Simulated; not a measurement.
System: substitution (removed In, added P) in InP.

The given structure:
```
CELL_PARAMETERS angstrom
0.00000 2.97990 2.97990
2.97990 0.00000 2.97990
2.97990 2.97990 0.00000
ATOMIC_POSITIONS crystal
In 0.00000 0.00000 0.00000
P 0.25000 0.25000 0.25000
```

Calculation: charge states of a point defect in a periodic supercell, each relaxed, energies over the elements' standard states with the Fermi level at the host's valence band top, point-charge and potential alignment terms added, no band filling term, levels over that top; plane waves with PAW datasets; energies extrapolated to zero smearing. Level: PBE, allowed.

host atoms in supercell 32; wave cutoff 420 eV; k mesh 2×2×2; occupations Gaussian; smearing width 0.02 eV; k shift (0.5, 0.5, 0.5) (mesh steps); start displacement 0 Å; defect kind substitution; removed element In; added element P; defect place (0, 0, 0) (fraction of the host cell vector); host gap 0.442 eV; static dielectric xx yy zz (15.08, 15.08, 15.08).

What does the calculation give for the formation energy of each charge state against the Fermi level?

The stable charge changes at 0.44 eV (+2/+1) above the valence band top. Of the charges run, the lowest is +2 at the valence band top, +2 at mid-gap and +1 at the conduction band bottom, 0.44 eV higher. With the Fermi level at mid-gap the formation energy is 1.6 eV against the elements' standard states.

| charge | formation energy with the Fermi level at the valence band top (eV) |
| --- | --- |
| +2 | 1.19 |
| +1 | 1.63 |
| 0 | 2.35 |

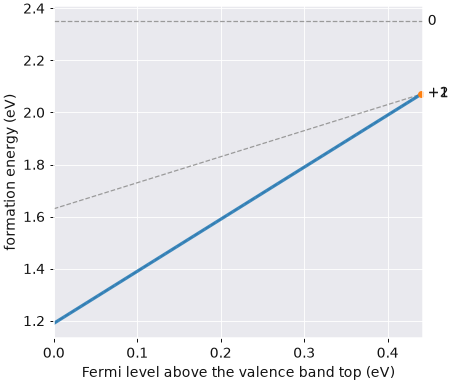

The thick line follows the lowest charge state; the axis spans the host's computed gap.

Note: a crossing between the sampled k points may be missed; charged cell in a neutralising background; coarse k mesh; fractional moment from partly filled bands; narrow smearing for a metal; potential alignment in doubt; small supercell; symmetry that the supercell leaves at the site kept.

Wall time of the runs with 32 atoms in the input: PBE single point, 11 s; PBE relaxation (3 runs), 53 s to 2.5 min each. They ran on 4 threads of Arm Neoverse V2. Launch command: `dft run input.yaml --threads 4 --pin off --max-ram 6144MiB --backend cpu --events-out ev --progress --plain --runs-dir out`. The times give a sense of scale, and aren't a controlled comparison. The machines were shared, and the program was a development build.
